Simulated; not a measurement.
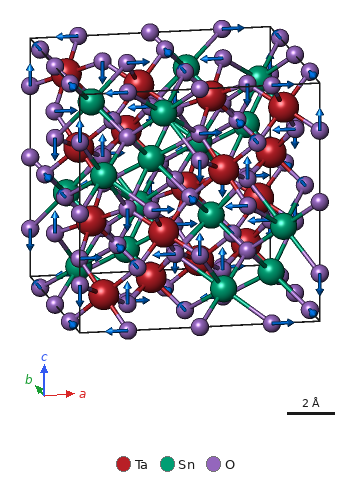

This is a relaxation of solid Ta₂Sn₂O₇ (set up in Fd-3m). The starting structure is drawn; blue arrows show the displacements, 10 times their true length.

A ball-and-stick model of the conventional cell (4 times the calculation's cell), seen from a free direction. Lengths and directions refer to the drawn axes.

Theory: DFT, r2SCAN, plane-wave PAW, default files, scalar-relativistic. Settings: plane-wave cutoff 500 eV; k-point mesh 4 × 4 × 4; occupations fermi dirac; smearing width 0.01 eV; no spin polarisation; atoms relaxed in a fixed cell; force threshold 0.02 eV/Å; at most 60 steps.

Question: Which element moves most?

Answer: Oxygen: up to 0.10 Å, against 0.00 Å for tin.

Question: What did the optimiser do to the structure, and how much energy did it gain?

Answer: After 2 accepted moves (3 points after the start) the energy has fallen by 0.833 eV per cell of the calculation. The largest force component goes from 1.3 to 0.009 eV/Å. 1 step only repeated the SCF at the same geometry. The largest moves, 0.10 Å, are those of O atoms. Sn and Ta stay in place. The lattice vectors keep their values. Near-neighbour distances that change, for instance: O–Sn 2.604 → 2.677 Å, O–Ta 2.011 → 1.973 Å. Among the angles between lasting bonds that change: Ta–O–Ta 134.0° → 139.5°, O–Ta–O 85.1° → 88.9°, O–Ta–O 94.9° → 91.1°. The space group stays Fd-3m (No. 227).

The run behind this (22 atoms in its input) took 92 s on 4 threads of Arm Neoverse N1, with a peak memory of 2 GiB. Command: `dft run input.yaml --threads 4 --pin off --max-ram 8192MiB --backend cpu --events-out ev --progress --plain --runs-dir out`. The host was shared with other jobs. The program was a development build.
